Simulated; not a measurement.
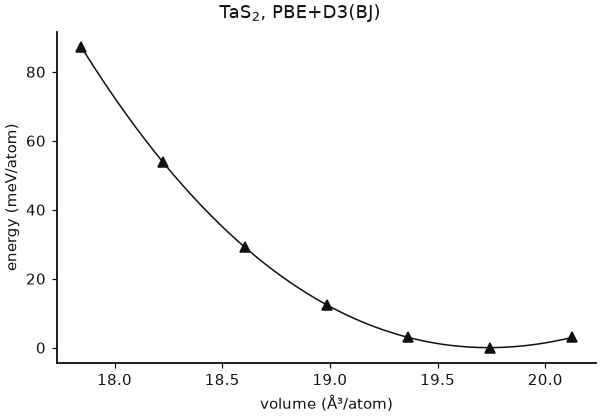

Plotted: energy against volume for TaS₂, space group P-3m1 (No. 164).

Structure:
```
Ta S
1.0
     3.35000    0.00000    0.00000
    -1.67500    2.90119    0.00000
     0.00000    0.00000    5.86000
Ta S
1 2
Direct
  0.00000 0.00000 0.00000
  0.66667 0.33333 0.75000
  0.33333 0.66667 0.25000
```

How it was computed, with an electronic-structure code: plane-wave DFT, no spin polarisation; energies at scaled volumes of the given cell, shape and fractions fixed, counted from the fit's minimum, third-order Birch-Murnaghan fit. Level: PBE with D3(BJ).

k mesh 9×9×5; occupations Fermi–Dirac; smearing width 0.05 eV; potentials built-in PAW; wave cutoff 420 eV; density cutoff 1680 eV.

From this curve and the settings, what does the calculation give for the pressure at the same points?

The pressure falls from 16.11 GPa at volume 17.85 Å³/atom to −2.41 GPa at 20.12 Å³/atom, and changes sign near 19.74 Å³/atom.

| volume (Å³/atom) | pressure (GPa) |
| --- | --- |
| 17.85 | 16.11 |
| 18.23 | 12.20 |
| 18.60 | 8.67 |
| 18.98 | 5.47 |
| 19.36 | 2.58 |
| 19.74 | −0.04 |
| 20.12 | −2.41 |

Keep in mind: the atomic fractions, and in a volume scan the shape, are frozen while scaling, which makes layered, chain and framework solids too stiff.

Timing: the PBE+D3(BJ) equation of state behind this (3 atoms in its input) took 10 s of wall time on 2 threads of Arm Neoverse V1. The host was shared, so the time is rough. The program was a development build.
